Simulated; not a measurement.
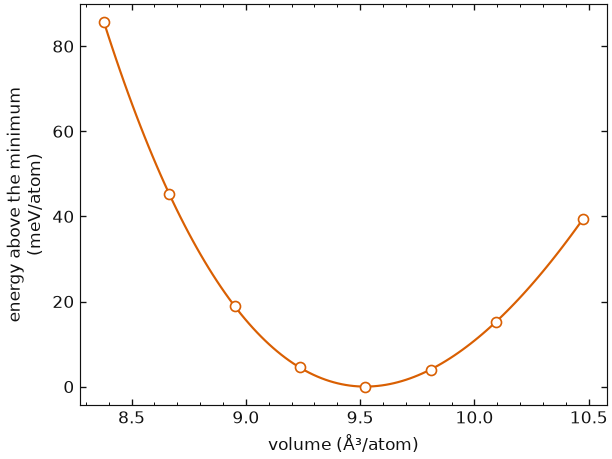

Plotted: energy above the minimum against volume.

Computed with an electronic-structure code: third-order Birch-Murnaghan fit to density functional energies at scaled volumes of the given relaxed cell, shape and atoms relaxed at each volume (as far as symmetry leaves them free); energies count from the fitted minimum; plane waves with PAW datasets, Γ-centred k mesh. Level: r2SCAN, no spin polarisation.

> For which of these solids was it computed?
A. TiSb, P6_3/mmc (No. 194)
B. KBr, Fm-3m (No. 225)
C. LiNbO₂, P6_3/mmc (No. 194)

C, LiNbO₂: energy above the minimum from 0.0 meV/atom to 85.6 meV/atom, V0 9.522 Å³/atom, B0 158 GPa. The others give: TiSb, energy above the minimum from 0.0 meV/atom to 117.1 meV/atom, V0 22.01 Å³/atom, B0 95.6 GPa; KBr, energy above the minimum from 0.0 meV/atom to 34.4 meV/atom, V0 36.09 Å³/atom, B0 15.9 GPa.

Timing: 24 of the runs behind this (inputs of 2 to 8 atoms) took 3.3 s to 2.7 min of wall time each (median 39 s), on 1 to 2 threads of various AMD EPYC and Arm Neoverse processors. The hosts were shared, and the program was a development build.
